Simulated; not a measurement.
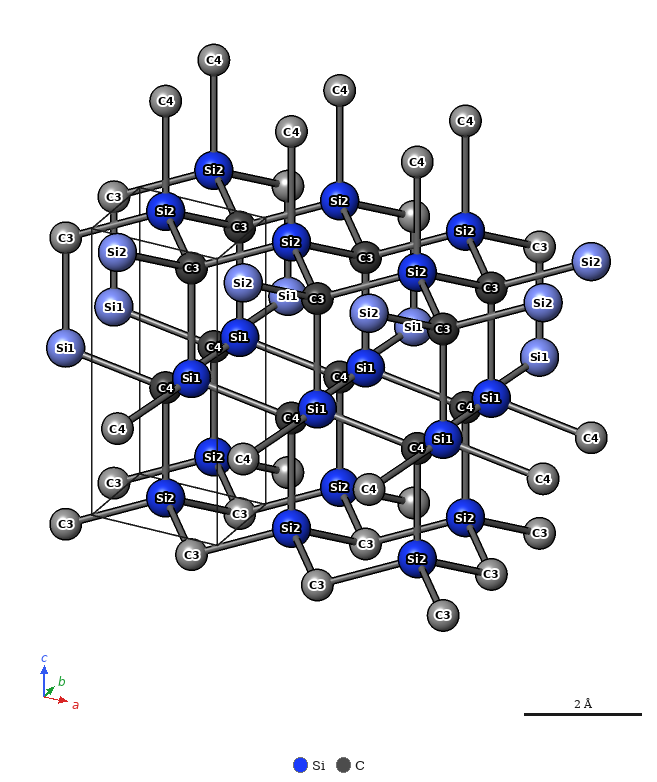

Fig. 1: The input geometry of run A (ball-and-stick view of the cell of the calculation, repeated 3 × 2 × 1, seen slightly off an axis; neighbours outside the cell are drawn fainter; atoms are numbered from 1 in the order of the input).

# SiC: one change and its effect

System: SiC (P6₃mc, 4 atoms in the cell).
Method of run A: Kohn-Sham DFT of a periodic cell, PBE with D4, built-in PAW, no spin polarisation.

The structure derives from an entry of the Crystallography Open Database. Text and figures count atoms from 1; the logs count them from 0 in places.

### Input file, run A
```yaml
crystal:
  lattice:
    - [3.076, 0.0, 0.0]
    - [-1.538, 2.663894142, 0.0]
    - [0.0, 0.0, 5.048]
  atoms:
    - { symbol: Si, position: [0.6666666667, 0.3333333333, 0.5] }
    - { symbol: Si, position: [0.3333333333, 0.6666666667, 0.0] }
    - { symbol: C, position: [0.6666666667, 0.3333333333, 0.885] }
    - { symbol: C, position: [0.3333333333, 0.6666666667, 0.385] }
hamiltonian:
  xc: pbe
  pseudopotentials: { kind: paw }
  dispersion: d4
kpoints:
  mp_grid: { grid: [10, 10, 5] }
scf:
  occupations: { method: fermi_dirac, width: 0.05 }
output:
  forces: true
  stress: true
  write_density: true
  write_potential: true
  elf: true
  volumetric_format: npy
relax:
  f_tol: 0.01
  max_steps: 40
  cell: { stress_tol: 0.05 }
```

Launched with:
```bash
dft run input.yaml --threads 2 --pin off --max-ram 5632MiB --backend cpu --events-out ev --progress --plain --runs-dir out
```

Hardware: 2 threads of Intel Xeon @ 2.50GHz (Skylake/Cascade Lake), 189 GiB of memory available, shared host.

### Output, shortened to warnings, some set-up lines, iterations and results (run A)
```
Basis set: ecut = 420 eV, 785 PW (Γ), exchange–correlation on 48×48×72 points (8 copies of the dense FFT grid, shifted against one another)
Symmetry: 12 space group operations
k-points: 42 of 500 (time reversal used)
Initial density: superposition of atomic densities (neutral atoms: chi_scale 0, normalization atom), corrected by the library's trained network
[...]
SCF iter   1: F=—  HF=-1775.582400 eV  |F-HF|=—  |Δ(HF+E_count)|=         —  Δρ=2.43e-3  dr2=2.60e-3  ethr=1.77e-3  ⟨swp⟩=5.2  Hψ=3297  notcnv=0
SCF iter   2: F=—  HF=-1775.582353 eV  |F-HF|=—  |Δ(HF+E_count)|=   4.67e-5  Δρ=8.79e-4  dr2=1.89e-4  ethr=1.63e-5  ⟨swp⟩=2.2  Hψ=1185  notcnv=0
SCF iter   3: F=—  HF=-1775.582384 eV  |F-HF|=—  |Δ(HF+E_count)|=   3.08e-5  Δρ=3.81e-4  dr2=2.48e-5  ethr=1.18e-6  ⟨swp⟩=2.0  Hψ=766  notcnv=0
SCF iter   4: F=—  HF=-1775.582414 eV  |F-HF|=—  |Δ(HF+E_count)|=   2.97e-5  Δρ=6.65e-5  dr2=8.71e-7  ethr=1.55e-7  ⟨swp⟩=2.5  Hψ=832  notcnv=0
SCF iter   5: F=-1775.582415 eV  HF=-1775.582415 eV  |F-HF|=1.50e-8  |Δ(HF+E_count)|=   1.40e-6  Δρ=6.53e-6  dr2=7.95e-9  ethr=5.44e-9  ⟨swp⟩=2.1  Hψ=840  notcnv=0
[... 32 lines ...]
SCF iter   2: F=—  HF=-1775.618291 eV  |F-HF|=—  |Δ(HF+E_count)|=   6.26e-5  Δρ=9.63e-6  dr2=6.88e-9  ethr=2.42e-10  ⟨swp⟩=2.1  Hψ=846  notcnv=0
SCF iter   3: F=—  HF=-1775.618291 eV  |F-HF|=—  |Δ(HF+E_count)|=   1.47e-8  Δρ=2.27e-6  dr2=3.82e-10  ethr=4.30e-11  ⟨swp⟩=2.1  Hψ=842  notcnv=0
SCF iter   4: F=-1775.618291 eV  HF=-1775.618291 eV  |F-HF|=4.55e-12  |Δ(HF+E_count)|=  9.80e-10  Δρ=2.53e-7  dr2=1.19e-11  ethr=1.00e-12  ⟨swp⟩=6.3  Hψ=2449  notcnv=0
SCF 6 converged in 4 iterations: F = -1775.618291 eV  dr2 = 1.19e-11
relax step   6: F+E_penalty+E_count = -1775.61829059 eV  Δ(F+E_penalty+E_count) = +2.829e-4 eV  max|allowed force component| = 3.054e-4 eV/Å  Δτ_max = 0.0000 Å  P = -0.005 …
basis re-selected at this cell: Δ(F+E_penalty+E_count) = +2.829e-4 eV, ΔP = -0.011 GPa vs the last step (what re-selecting the basis moved, of the pressure what is left beyond the Pulay correction that the steps carried, after the strain that the cell walked since its last selection, with what the …
SCF converged after 4 iterations
Free energy (F): -1775.618291 eV
Harris-Foulkes:  -1775.618291 eV  (|F-HF|=4.55e-12)
Internal energy: -1775.618291 eV  (E = F + TS)
E sigma→0 (E₀):  -1775.618291 eV
Fermi energy:    10.878589 eV
--- Per-component energies (eV) ---
  E_band       = 58.141264
  E_kinetic    = 272.048358
  E_local      = -210.091824  (includes V_loc(G=0)·N_el)
  E_nonlocal   = 103.761925
  E_hartree    = 64.959620
  E_xc         = -211.234951
  E_vxc        = -219.039564  (∫ρ·V_xc dr)
  E_paw        = -1224.203809  (= ΣΔE_a)
  E_vpaw       = -18.456921  (= ΣTr[D̂ρ^β])
  E_aug_tail   = 0.000029  (compensation charges beyond the density's cutoff)
  E_ewald      = -569.537762
  E_disp       = -1.319876  (pairwise vdW)
  E_smearing   = -0.000000  (= −TS)
  E_closure    = 0.000000  (closes the sum)
  Σ components = -1775.618291   (vs F -1775.618291, Δ=0.00e0)
--- Forces (eV/Å), atoms counted from 1 ---
  atom   1  Si    -0.00000000     0.00000000    -0.00030494
  atom   2  Si    -0.00000000    -0.00000000    -0.00030494
  atom   3  C      0.00000000     0.00000000     0.00030586
  atom   4  C      0.00000000    -0.00000000     0.00030586
  max |Σ_I F_I| component: 1.83e-6 eV/Å
--- Stress (GPa, compression-positive) ---
       -0.003739      -0.000000       0.000000
       -0.000000      -0.003739       0.000000
        0.000000       0.000000      -0.008208
  P = ⅓ Tr σ = -0.0052 GPa (-0.052 kbar)
--- Relaxed structure (5 steps of the walk, 4 accepted, 1 SCFs on fresh bases) ---
  F+E_penalty+E_count = -1775.61829059 eV   max|allowed force component| = 3.054e-4 eV/Å   (the final SCF, on the basis selected at the relaxed cell)
  cell:  # Å, volume = 41.2109 Å³
    - [3.072193732895923, 0.0, 1.1419874844519697e-34]
    - [-1.5360968664479615, 2.660597818035214, -3.2374619914116175e-35]
    - [1.8741068990760187e-34, 4.6852672476900466e-35, 5.041787746433722]
  atoms:
    - { symbol: Si, position: [0.6666666666666666, 0.3333333333333333, 0.5045930490721848] }
[...]
```

The input of run B differs as follows (lines with − go, lines with + come):
```diff
-  dispersion: d4
```

How does run B compare with run A?

The total energies belong to different models, so their difference says nothing on which is more stable or more accurate. The gap on the mesh goes from 2.43 to 2.46 eV. The volume per atom goes from 10.30 to 10.50 Å³. The SCF takes 36 iterations over all geometry steps against 30.

### Output, shortened to warnings, some set-up lines, iterations and results (run B)
```
Basis set: ecut = 420 eV, 785 PW (Γ), exchange–correlation on 48×48×72 points (8 copies of the dense FFT grid, shifted against one another)
Symmetry: 12 space group operations
k-points: 42 of 500 (time reversal used)
Initial density: superposition of atomic densities (neutral atoms: chi_scale 0, normalization atom), corrected by the library's trained network
[...]
SCF iter   1: F=—  HF=-1774.265891 eV  |F-HF|=—  |Δ(HF+E_count)|=         —  Δρ=2.43e-3  dr2=2.60e-3  ethr=1.77e-3  ⟨swp⟩=5.2  Hψ=3297  notcnv=0
SCF iter   2: F=—  HF=-1774.265844 eV  |F-HF|=—  |Δ(HF+E_count)|=   4.67e-5  Δρ=8.79e-4  dr2=1.89e-4  ethr=1.63e-5  ⟨swp⟩=2.2  Hψ=1185  notcnv=0
SCF iter   3: F=—  HF=-1774.265875 eV  |F-HF|=—  |Δ(HF+E_count)|=   3.08e-5  Δρ=3.81e-4  dr2=2.48e-5  ethr=1.18e-6  ⟨swp⟩=2.0  Hψ=766  notcnv=0
SCF iter   4: F=—  HF=-1774.265904 eV  |F-HF|=—  |Δ(HF+E_count)|=   2.97e-5  Δρ=6.65e-5  dr2=8.71e-7  ethr=1.55e-7  ⟨swp⟩=2.5  Hψ=832  notcnv=0
SCF iter   5: F=-1774.265906 eV  HF=-1774.265906 eV  |F-HF|=1.50e-8  |Δ(HF+E_count)|=   1.40e-6  Δρ=6.53e-6  dr2=7.95e-9  ethr=5.44e-9  ⟨swp⟩=2.1  Hψ=840  notcnv=0
[... 42 lines ...]
SCF iter   3: F=—  HF=-1774.308940 eV  |F-HF|=—  |Δ(HF+E_count)|=  7.28e-12  Δρ=1.64e-6  dr2=4.60e-10  ethr=1.56e-11  ⟨swp⟩=2.0  Hψ=833  notcnv=0
SCF iter   4: F=—  HF=-1774.308940 eV  |F-HF|=—  |Δ(HF+E_count)|=  1.91e-10  Δρ=4.03e-7  dr2=7.23e-11  ethr=2.88e-12  ⟨swp⟩=2.5  Hψ=866  notcnv=0
SCF iter   5: F=-1774.308940 eV  HF=-1774.308940 eV  |F-HF|=1.14e-12  |Δ(HF+E_count)|=  1.02e-11  Δρ=6.80e-8  dr2=1.76e-12  ethr=1.00e-12  ⟨swp⟩=6.0  Hψ=2187  notcnv=0
SCF 8 converged in 5 iterations: F = -1774.308940 eV  dr2 = 1.76e-12
relax step   8: F+E_penalty+E_count = -1774.30894022 eV  Δ(F+E_penalty+E_count) = -2.157e-5 eV  max|allowed force component| = 7.696e-4 eV/Å  Δτ_max = 0.0000 Å  P = +0.018 …
basis re-selected at this cell: Δ(F+E_penalty+E_count) = -2.157e-5 eV, ΔP = +0.000 GPa vs the last step (what re-selecting the basis moved, of the pressure what is left beyond the Pulay correction that the steps carried, after the strain that the cell walked since its last selection, with what the …
SCF converged after 5 iterations
Free energy (F): -1774.308940 eV
Harris-Foulkes:  -1774.308940 eV  (|F-HF|=1.14e-12)
Internal energy: -1774.308940 eV  (E = F + TS)
E sigma→0 (E₀):  -1774.308940 eV
Fermi energy:    10.650716 eV
--- Per-component energies (eV) ---
  E_band       = 55.090292
  E_kinetic    = 269.974491
  E_local      = -212.413422  (includes V_loc(G=0)·N_el)
  E_nonlocal   = 103.280149
  E_hartree    = 65.331672
  E_xc         = -210.546439
  E_vxc        = -218.143562  (∫ρ·V_xc dr)
  E_paw        = -1224.024799  (= ΣΔE_a)
  E_vpaw       = -18.270727  (= ΣTr[D̂ρ^β])
  E_aug_tail   = 0.000025  (compensation charges beyond the density's cutoff)
  E_ewald      = -565.910616
  E_smearing   = -0.000000  (= −TS)
  E_closure    = 0.000000  (closes the sum)
  Σ components = -1774.308940   (vs F -1774.308940, Δ=0.00e0)
--- Forces (eV/Å), atoms counted from 1 ---
  atom   1  Si    -0.00000000     0.00000000    -0.00076904
  atom   2  Si    -0.00000000    -0.00000000    -0.00076904
  atom   3  C     -0.00000000     0.00000000     0.00077006
  atom   4  C      0.00000000    -0.00000000     0.00077006
  max |Σ_I F_I| component: 2.03e-6 eV/Å
--- Stress (GPa, compression-positive) ---
        0.017575      -0.000000       0.000000
        0.000000       0.017575       0.000000
        0.000000       0.000000       0.018707
  P = ⅓ Tr σ = 0.0180 GPa (0.180 kbar)
--- Relaxed structure (6 steps of the walk, 6 accepted, 2 SCFs on fresh bases) ---
  F+E_penalty+E_count = -1774.30894022 eV   max|allowed force component| = 7.696e-4 eV/Å   (the final SCF, on the basis selected at the relaxed cell)
  cell:  # Å, volume = 42.0084 Å³
    - [3.091854857094888, 0.0, 5.709937422259849e-35]
    - [-1.545927428547444, 2.6776248510584786, -5.327444141978156e-35]
    - [9.370534495380093e-35, -4.6852672476900466e-35, 5.074196919156434]
  atoms:
    - { symbol: Si, position: [0.6666666666666666, 0.33333333333333337, 0.5045870795875487] }
    - { symbol: Si, position: [0.33333333333333337, 0.6666666666666667, 0.00458707958754857] }
[...]
```

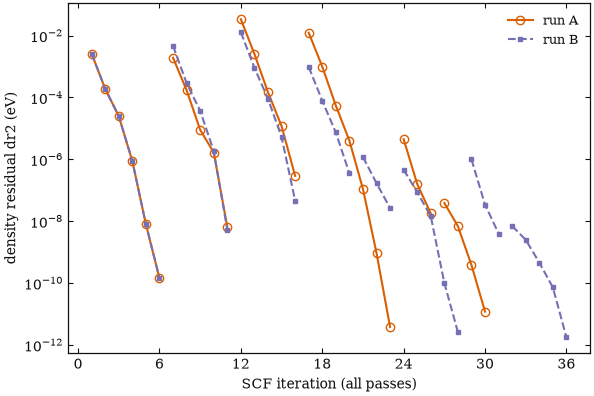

Fig. 2: Convergence of the two runs: density residual dr2 against the SCF iteration. A break in a curve parts two SCF passes. Run A takes 30 iterations in all, and run B takes 36.

### The two runs side by side

| quantity | run A | run B |
| --- | --- | --- |
| outcome | converged | converged |
| free energy per atom (eV) | −443.9046 | −443.5772 |
| gap on the mesh (eV) | 2.43 | 2.46 |
| pressure (GPa) | −0.01 | 0.02 |
| volume per atom (Å³) | 10.30 | 10.50 |
| largest force (eV/Å) | 0.000 | 0.001 |
| SCF iterations | 30 | 36 |
| irreducible k-points | 42 | 42 |
| wall time (shared host) | 16 s | 19 s |
